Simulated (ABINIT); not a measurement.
**Run report: WS₂, band-structure run (part 3 of 3)**

WS₂ (3 atoms in the cell); Kohn-Sham DFT of a periodic cell, r2SCAN, JTH PAW PBE v2.0, no spin polarisation (ABINIT 10.8.3); cutoff 653.07 eV, 8×8×8 k-mesh, fermi-dirac of 0.05 eV. The structure derives from an entry of the Crystallography Open Database.

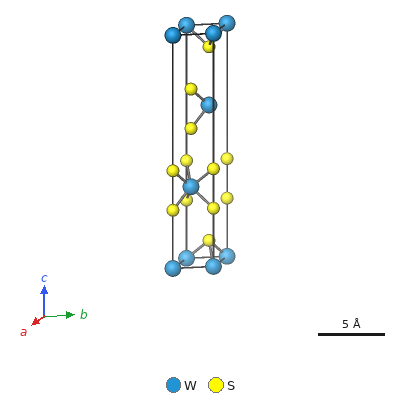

*The input geometry (ball-and-stick view of the cell 3 times as large as that of the calculation, set on its symmetry axes, seen slightly off an axis).*

**What the program printed, continued**
```
 -2.5459E+00 -1.2143E+00 -1.2075E+00 -1.2053E+00 -2.3901E-01 -2.2920E-01
  9.4787E-03  3.3312E-02  7.1905E-02  1.1425E-01  1.3616E-01  1.6356E-01
  2.2794E-01  3.4315E-01  3.8077E-01  3.8853E-01  4.4467E-01  4.7159E-01
  5.9435E-01  6.0282E-01  6.1684E-01  6.7794E-01  7.1226E-01
 Non-SCF case, kpt   19 (  0.50000  0.11328 -0.11328), residuals and eigenvalues=
  3.25E-12  8.45E-12  7.50E-12  9.05E-12  3.73E-12  2.69E-12  2.09E-12  7.31E-12
  4.49E-12  2.51E-12  2.58E-12  3.89E-12  5.58E-12  4.68E-12  5.04E-12  2.10E-12
  8.44E-12  5.74E-12  4.72E-12  6.24E-12  4.18E-11  9.96E-08  5.18E-06
 -2.5459E+00 -1.2136E+00 -1.2086E+00 -1.2053E+00 -2.3624E-01 -2.2812E-01
  1.8638E-02  2.8019E-02  7.2775E-02  1.1372E-01  1.2090E-01  1.5856E-01
  2.3387E-01  3.3455E-01  3.7596E-01  3.9235E-01  4.5280E-01  4.8277E-01
  5.9052E-01  6.0710E-01  6.3075E-01  6.8808E-01  7.1617E-01
 Non-SCF case, kpt   20 (  0.50000  0.13594 -0.13594), residuals and eigenvalues=
  7.32E-12  6.61E-12  9.63E-12  8.64E-12  6.44E-12  5.82E-12  5.27E-12  5.42E-12
  7.69E-12  6.79E-12  9.41E-12  5.51E-12  5.54E-12  6.64E-12  5.29E-12  6.14E-12
  8.15E-12  2.93E-12  8.60E-12  9.57E-11  4.32E-08  8.18E-07  1.50E-04
 -2.5459E+00 -1.2129E+00 -1.2098E+00 -1.2052E+00 -2.3385E-01 -2.2732E-01
  2.3544E-02  2.8488E-02  7.2121E-02  1.0191E-01  1.2017E-01  1.5387E-01
  2.4016E-01  3.2613E-01  3.7221E-01  3.9886E-01  4.5900E-01  4.9266E-01
  5.6684E-01  6.1606E-01  6.5557E-01  6.9010E-01  7.2576E-01
 Non-SCF case, kpt   21 (  0.50000  0.15860 -0.15860), residuals and eigenvalues=
  6.96E-12  4.61E-12  7.03E-12  6.47E-12  6.98E-12  7.07E-12  7.88E-12  2.18E-12
  2.88E-12  8.49E-12  2.15E-12  8.26E-12  2.13E-12  4.11E-12  5.43E-12  4.25E-12
  8.59E-12  5.49E-12  5.60E-12  2.88E-10  6.35E-07  1.15E-05  6.92E-04
 -2.5458E+00 -1.2122E+00 -1.2106E+00 -1.2052E+00 -2.3236E-01 -2.2706E-01
  2.1384E-02  3.5850E-02  7.0005E-02  9.4663E-02  1.1920E-01  1.5183E-01
  2.4478E-01  3.2069E-01  3.7115E-01  4.0512E-01  4.6228E-01  5.0080E-01
  5.4402E-01  6.2361E-01  6.7218E-01  6.9135E-01  7.3665E-01
 Non-SCF case, kpt   22 (  0.50000  0.18125 -0.18125), residuals and eigenvalues=
  6.52E-12  6.72E-12  3.66E-12  3.78E-12  2.74E-12  4.67E-12  2.79E-12  6.19E-12
  4.73E-12  4.32E-12  2.69E-12  2.40E-12  4.60E-12  8.38E-12  4.22E-12  3.21E-12
  6.95E-12  5.66E-12  5.17E-12  9.56E-09  6.84E-06  6.74E-06  7.23E-04
 -2.5458E+00 -1.2123E+00 -1.2105E+00 -1.2052E+00 -2.3223E-01 -2.2761E-01
  2.1622E-02  3.6702E-02  7.2318E-02  9.3313E-02  1.1488E-01  1.5375E-01
  2.4462E-01  3.2177E-01  3.7213E-01  4.0894E-01  4.6192E-01  5.0850E-01
  5.2473E-01  6.2686E-01  6.7921E-01  6.9128E-01  7.2246E-01

Result for kinetic energy density :

--------------------------------------------------------------------------------
 Total kinetic energy density [Ha/Bohr^3]
)     Maximum=    5.1098E-01  at reduced coord.    0.7375    0.7500    0.7500
)     Minimum=    1.3703E-03  at reduced coord.    0.1750    0.1625    0.1625
   Integrated=    1.5817E+01
--------------------------------------------------------------------------------

--- !ResultsGS
iteration_state: {dtset: 2, }
comment   : Summary of ground state results
lattice_vectors:
- [  2.9838776,   1.7227425,  11.6470120, ]
- [ -2.9838776,   1.7227425,  11.6470120, ]
- [  0.0000000,  -3.4454850,  11.6470120, ]
lattice_lengths: [  12.14596,   12.14596,   12.14596, ]
lattice_angles: [ 28.443,  28.443,  28.443, ] # degrees, (23, 13, 12)
lattice_volume:   3.5922549E+02
convergence: {deltae:  0.000E+00, res2:  0.000E+00, residm:  9.998E-12, diffor:  0.000E+00, }
etotal    :  -4.24826078E+01
entropy   :   0.00000000E+00
fermie    :   2.93085447E-01
cartesian_stress_tensor: null
pressure_GPa: null
xred      :
- [  0.0000E+00,   0.0000E+00,   0.0000E+00,  W]
- [  5.8100E-01,   5.8100E-01,   5.8100E-01,  S]
- [  7.5030E-01,   7.5030E-01,   7.5030E-01,  S]
cartesian_forces: null
force_length_stats: {min: null, max: null, mean: null, }
...

 Integrated electronic density in atomic spheres:
 ------------------------------------------------
 Atom  Sphere_radius  Integrated_density
    1        2.41189         11.75363032
    2        1.90380          3.62060211
    3        1.90380          3.63846543

================================================================================

 ----iterations are completed or convergence reached----

 Mean square residual over all n,k,spin=   54.910E-13; max=  99.983E-13
 reduced coordinates (array xred) for    3 atoms
       0.000000000000      0.000000000000      0.000000000000
       0.581000000000      0.581000000000      0.581000000000
       0.750300000000      0.750300000000      0.750300000000

 cartesian coordinates (angstrom) at end:
    1      0.00000000000000     0.00000000000000     0.00000000000000
    2     -0.00000000000000     0.00000000009224    10.74268999264117
    3     -0.00000000000000     0.00000000011911    13.87304699049685
 length scales=  1.000000000000  1.000000000000  1.000000000000 bohr
              =  0.529177210544  0.529177210544  0.529177210544 angstroms
 Eigenvalues (   eV  ) for nkpt=  22  k points:
 kpt#   1, nband= 23, wtk=  1.00000, kpt=  0.0000  0.0000  0.0000 (reduced coord)
 -69.29972  -32.87723  -32.69714  -32.69714   -9.02816   -6.95129   -0.56773    3.67586
   3.67586    4.96055    4.96055    5.70282    6.16197    9.73766    9.73766   10.06102
  10.06102   12.62289   15.86102   16.47163   17.87810   17.87814   19.83747
 kpt#   2, nband= 23, wtk=  1.00000, kpt=  0.0385  0.0000  0.0000 (reduced coord)
 -69.29941  -32.87616  -32.70286  -32.69845   -9.00139   -6.94375   -0.53472    3.60645
   3.70152    4.83234    4.91739    5.75528    6.17820    9.71490    9.77652    9.98588
  10.04833   12.74992   15.96866   16.47946   17.85485   17.95017   19.68409
 kpt#   3, nband= 23, wtk=  1.00000, kpt=  0.0769  0.0000  0.0000 (reduced coord)
 -69.29851  -32.87303  -32.71972  -32.70233   -8.92193   -6.92137   -0.43740    3.41055
   3.77700    4.54211    4.79609    5.82140    6.21288    9.62306    9.84147    9.84477
  10.05339   13.09868   16.24408   16.49851   17.81071   18.16057   19.18477
 kpt#   4, nband= 23, wtk=  1.00000, kpt=  0.1154  0.0000  0.0000 (reduced coord)
 -69.29705  -32.86800  -32.74662  -32.70854   -8.79224   -6.88481   -0.28116    3.11929
   3.89720    4.18635    4.61756    5.82604    6.22159    9.38859    9.81191    9.82424
  10.19420   13.59401   16.37129   16.72046   17.78673   18.49285   18.68877
 kpt#   5, nband= 23, wtk=  1.00000, kpt=  0.1538  0.0000  0.0000 (reduced coord)
 -69.29514  -32.86137  -32.78189  -32.71671   -8.61645   -6.83524   -0.07658    2.77076
   3.80301    4.04813    4.41254    5.75874    6.16301    9.12536    9.72062    9.93273
  10.41413   14.12594   16.32529   16.98837   17.78091   18.35729   18.91958
 kpt#   6, nband= 23, wtk=  1.00000, kpt=  0.1923  0.0000  0.0000 (reduced coord)
 -69.29289  -32.85354  -32.82332  -32.72637   -8.40044   -6.77442    0.15724    2.40312
   3.41027    4.10146    4.32092    5.62476    6.02792    8.93791    9.62568   10.12743
  10.64738   14.51820   16.32695   16.92662   17.71403   18.40261   19.39332
 kpt#   7, nband= 23, wtk=  1.00000, kpt=  0.2308  0.0000  0.0000 (reduced coord)
 -69.29041  -32.86857  -32.84480  -32.73693   -8.15193   -6.70479    0.38486    2.05737
   3.02169    3.90594    4.49826    5.44263    5.83562    8.87248    9.55039   10.37156
  10.86448   14.61349   16.22511   16.75679   17.72006   18.55072   20.09512
 kpt#   8, nband= 23, wtk=  1.00000, kpt=  0.2692  0.0000  0.0000 (reduced coord)
 -69.28784  -32.91465  -32.83592  -32.74778   -7.88084   -6.62954    0.53891    1.79113
   2.65166    3.69371    4.71013    5.23883    5.63135    8.93025    9.50990   10.62664
  11.04911   14.46782   15.90946   16.37278   18.17405   18.56837   20.11784
 kpt#   9, nband= 23, wtk=  1.00000, kpt=  0.3077  0.0000  0.0000 (reduced coord)
 -69.28537  -32.95912  -32.82728  -32.75830   -7.59970   -6.55273    0.52941    1.66842
   2.31973    3.49995    4.91457    5.04392    5.46751    9.08510    9.51269   10.85996
  11.19430   14.18799   15.52044   15.88277   18.43623   18.83490   20.09769
 kpt#  10, nband= 23, wtk=  1.00000, kpt=  0.3462  0.0000  0.0000 (reduced coord)
 -69.28309  -32.99939  -32.81937  -32.76786   -7.32417   -6.47911    0.36175    1.63945
   2.06253    3.33380    4.88777    5.09462    5.38072    9.30499    9.55885   11.04871
  11.30070   13.79727   15.06651   15.55220   18.29352   19.19038   19.81493
 kpt#  11, nband= 23, wtk=  1.00000, kpt=  0.3846  0.0000  0.0000 (reduced coord)
 -69.28118  -33.03323  -32.81267  -32.77594   -7.07343   -6.41401    0.13927    1.55328
   1.93637    3.20039    4.78040    5.23917    5.38591    9.56030    9.63718   11.18253
  11.37322   13.29360   14.70375   15.36070   18.09281   19.23052   19.42085
 kpt#  12, nband= 23, wtk=  1.00000, kpt=  0.4231  0.0000  0.0000 (reduced coord)
 -69.27973  -33.05879  -32.80759  -32.78206   -6.86956   -6.36278   -0.06168    1.41623
   1.89800    3.10300    4.71196    5.34269    5.46336    9.72546    9.82079   11.26524
  11.41851   12.75471   14.49180   15.25012   17.87158   19.05910   19.18777
 kpt#  13, nband= 23, wtk=  1.00000, kpt=  0.4615  0.0000  0.0000 (reduced coord)
 -69.27883  -33.07470  -32.80442  -32.78588   -6.73509   -6.33006   -0.19867    1.31393
   1.87795    3.04380    4.67291    5.40411    5.55419    9.79520   10.03968   11.31089
  11.44288   12.31839   14.38917   15.19575   17.69470   18.81150   19.15888
 kpt#  14, nband= 23, wtk=  1.00000, kpt=  0.5000  0.0000  0.0000 (reduced coord)
 -69.27852  -33.08011  -32.80335  -32.78717   -6.68793   -6.31883   -0.24719    1.27760
   1.87005    3.02393    4.66005    5.42438    5.59370    9.82178   10.13272   11.32780
  11.45050   12.14124   14.35917   15.18016   17.62689   18.72383   19.15052
 kpt#  15, nband= 23, wtk=  1.00000, kpt=  0.5000  0.0227 -0.0227 (reduced coord)
 -69.27841  -33.07770  -32.80297  -32.79209   -6.67451   -6.31255   -0.21358    1.25214
   1.87509    3.02423    4.65074    5.16209    5.75989    9.78694   10.15613   11.30616
  11.42613   12.18922   14.54232   15.26995   17.66365   18.50854   19.24058
 kpt#  16, nband= 23, wtk=  1.00000, kpt=  0.5000  0.0453 -0.0453 (reduced coord)
 -69.27811  -33.07058  -32.80638  -32.80191   -6.63581   -6.29467   -0.11435    1.17555
   1.89202    3.03221    4.61040    4.74325    5.92377    9.69023   10.21896   11.04790
  11.60220   12.32700   15.01474   15.51996   17.72064   18.12700   19.33456
 kpt#  17, nband= 23, wtk=  1.00000, kpt=  0.5000  0.0680 -0.0680 (reduced coord)
 -69.27764  -33.05899  -32.82870  -32.80032   -6.57638   -6.26798    0.04572    1.05385
   1.92152    3.06027    4.22607    4.55969    6.06134    9.53867   10.31031   10.75373
  11.84873   12.54721   15.64375   15.87671   17.37050   18.14456   19.37211
 kpt#  18, nband= 23, wtk=  1.00000, kpt=  0.5000  0.0906 -0.0906 (reduced coord)
 -69.27711  -33.04341  -32.85698  -32.79844   -6.50381   -6.23696    0.25793    0.90647
   1.95664    3.10893    3.70510    4.45077    6.20254    9.33768   10.36132   10.57248
  12.10003   12.83249   16.17304   16.40355   16.78497   18.44756   19.38163
 kpt#  19, nband= 23, wtk=  1.00000, kpt=  0.5000  0.1133 -0.1133 (reduced coord)
 -69.27656  -33.02449  -32.88842  -32.79655   -6.42849   -6.20737    0.50717    0.76243
   1.98031    3.09440    3.28993    4.31461    6.36406    9.10355   10.23041   10.67626
  12.32127   13.13680   16.06885   16.52001   17.16345   18.72363   19.48791
 kpt#  20, nband= 23, wtk=  1.00000, kpt=  0.5000  0.1359 -0.1359 (reduced coord)
 -69.27613  -33.00357  -32.91948  -32.79502   -6.36335   -6.18569    0.64065    0.77520
   1.96252    2.77309    3.26999    4.18699    6.53508    8.87436   10.12830   10.85343
  12.49011   13.40604   15.42452   16.76396   17.83884   18.77853   19.74896
 kpt#  21, nband= 23, wtk=  1.00000, kpt=  0.5000  0.1586 -0.1586 (reduced coord)
 -69.27588  -32.98552  -32.94303  -32.79418   -6.32272   -6.17859    0.58190    0.97554
   1.90492    2.57590    3.24366    4.13142    6.66085    8.72647   10.09951   11.02374
  12.57918   13.62747   14.80362   16.96918   18.29099   18.81249   20.04536
 kpt#  22, nband= 23, wtk=  1.00000, kpt=  0.5000  0.1813 -0.1813 (reduced coord)
 -69.27593  -32.98891  -32.93849  -32.79435   -6.31927   -6.19348    0.58836    0.99872
   1.96787    2.53918    3.12606    4.18367    6.65639    8.75587   10.12612   11.12781
  12.56939   13.83688   14.27875   17.05761   18.48233   18.81073   19.65917

== END DATASET(S) ==============================================================
================================================================================

 -outvars: echo values of variables after computation  --------
            acell      1.0000000000E+00  1.0000000000E+00  1.0000000000E+00 Bohr
           etotal1    -4.2482607757E+01
            fcart1    -1.2770279179E-18 -6.8363856863E-19 -1.1993414276E-02
                       1.5491218543E-18  6.7101064302E-19  6.3027093890E-03
                      -2.7209393642E-19  1.2627925602E-20  5.6907048866E-03
            rprim      2.9838775508E+00  1.7227425073E+00  1.1647012015E+01
                      -2.9838775508E+00  1.7227425073E+00  1.1647012015E+01
                       0.0000000000E+00 -3.4454850143E+00  1.1647012015E+01
           strten1    -1.1686430779E-04 -1.1686430800E-04 -7.5313320300E-05
                      -9.1614622781E-14  0.0000000000E+00  0.0000000000E+00
           xangst      0.0000000000E+00  0.0000000000E+00  0.0000000000E+00
                      -2.0166039631E-18  9.2235842316E-11  1.0742689993E+01
                      -9.6773893113E-17  1.1911257354E-10  1.3873046990E+01
             xred      0.0000000000E+00  0.0000000000E+00  0.0000000000E+00
                       5.8100000000E-01  5.8100000000E-01  5.8100000000E-01
                       7.5030000000E-01  7.5030000000E-01  7.5030000000E-01
 Calculation completed.
```

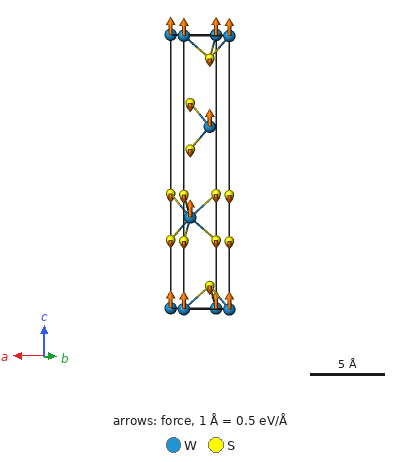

*Forces on the atoms as orange arrows (ball-and-stick view of the cell 3 times as large as that of the calculation, set on its symmetry axes, seen at an oblique angle).*

The largest act on W1 (0.62 eV/Å); S2 (0.32 eV/Å); S3 (0.29 eV/Å). Atoms are counted from 1 in the order of the input and aren't labelled in the picture. The geometry is not a stationary point of this energy.

The run was set up as follows.

**Input file**
```
# Datasets: ground state, then fixed potential
ndtset 2

# Pseudopotentials
pp_dirpath "./"
pseudos "W.GGA_PBE-JTH.xml, S.GGA_PBE-JTH.xml"

# Structure
acell 3*1.0
rprim
     2.9838775508     1.7227425073    11.6470120147
    -2.9838775508     1.7227425073    11.6470120147
     0.0000000000    -3.4454850143    11.6470120147
ntypat 2
znucl 74 16
natom 3
typat 1 2 2
xred
     0.0000000000     0.0000000000     0.0000000000
     0.5810000000     0.5810000000     0.5810000000
     0.7503000000     0.7503000000     0.7503000000

# Plane-wave basis
ecut 24.0
pawecutdg 46.0

# Exchange and correlation
ixc -497498
usekden 1
pawxcdev 0

# Bands and occupations
occopt 3
tsmear 0.00183747

# SCF cycle
nstep 100

# Output
iomode 3
prtwf 0
prteig 0
prtebands 0
enunit 1
prtden1 1
prtkden1 1

# Dataset 1
kptopt1 1
ngkpt1 8 8 8
nshiftk1 1
shiftk1 0.0 0.0 0.0
nband1 17
tolvrs1 1.0e-7

# Dataset 2: bands along G-L-B1
iscf2 -2
getden2 1
getkden2 1
nband2 23
nbdbuf2 4
tolwfr2 1.0e-11
kptopt2 -2
ndivsm2 8
prteig2 1
prtvol2 -3
kptbounds2
     0.0000000000     0.0000000000     0.0000000000
     0.5000000000     0.0000000000     0.0000000000
     0.5000000000     0.1812521368    -0.1812521368
```

Run as:
```bash
abinit run.abi > log 2>&1
```

**Results in brief**

```json
{"quantity": "outcome", "value": "converged"}
{"quantity": "space group (tolerance 0.01 Å)", "value": "R3m (160)"}
{"quantity": "electrons treated", "value": "26"}
{"quantity": "free energy", "value": "−1156.0106 eV"}
{"quantity": "Fermi energy of the self-consistent step", "value": "7.975 eV"}
{"quantity": "gap on the k-point mesh", "value": "1.28 eV"}
{"quantity": "gap on the band path", "value": "2.07 eV"}
{"quantity": "pressure", "value": "3.03 GPa"}
{"quantity": "largest force (length of the vector)", "value": "0.617 eV/Å"}
{"quantity": "hardware", "value": "1 thread of Intel Xeon (Granite Rapids), 128 GiB of memory available, shared host"}
{"quantity": "wall time", "value": "13 min"}
{"quantity": "peak memory", "value": "0.47 GiB"}
```

**Notes**

Spin–orbit coupling is left out, which matters for W.
